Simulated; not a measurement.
```
Gd Bi
1.0
     3.19415    0.00000    3.19415
    -3.19415    3.19415    0.00000
   -12.77659  -12.77659   12.77659
Gd Bi
6 6
Direct
  0.33333 0.66667 0.66667
  0.00000 0.00000 0.00000
  0.66667 0.33333 0.33333
  0.00000 0.00000 0.50000
  0.66667 0.33333 0.83333
  0.33333 0.66667 0.16667
  0.33333 0.66667 0.91667
  0.00000 0.00000 0.25000
  0.66667 0.33333 0.58333
  0.00000 0.00000 0.75000
  0.33333 0.66667 0.41667
  0.66667 0.33333 0.08333
```

Space group Fm-3m; a structure from a database of computed crystals, not necessarily the ambient phase; spin-polarised.

The calculation used DFT, PBE, PAW with the program's default frozen-core files, scalar-relativistic.

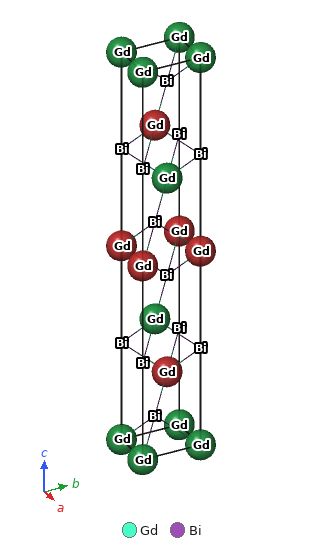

GdBi. Isosurfaces of the spin density at +0.3 (green) and −0.3 e/Å³ (red), seen slightly off an axis. Sticks mark near contacts.

> Describe the spin distribution.

The spin density sits on Gd: +7.0 μB (×3) and −7.0 μB (×3) in one cell of 12 atoms: antiferromagnetic in this solution, which needn't be the ground state, with some nearest magnetic neighbours parallel and some opposed. The cell of the calculation (4 atoms) carries 0.0 μB of net spin moment.

Timing: the run behind this (4 atoms in its input) took 32 s of wall time on 2 threads of Arm Neoverse V1, with a peak memory of 0.75 GiB. The command was `dft run input.yaml --threads 2 --pin off --max-ram 6144MiB --backend cpu --events-out ev --progress --plain --runs-dir out`. The host was shared, and the program was a development build.
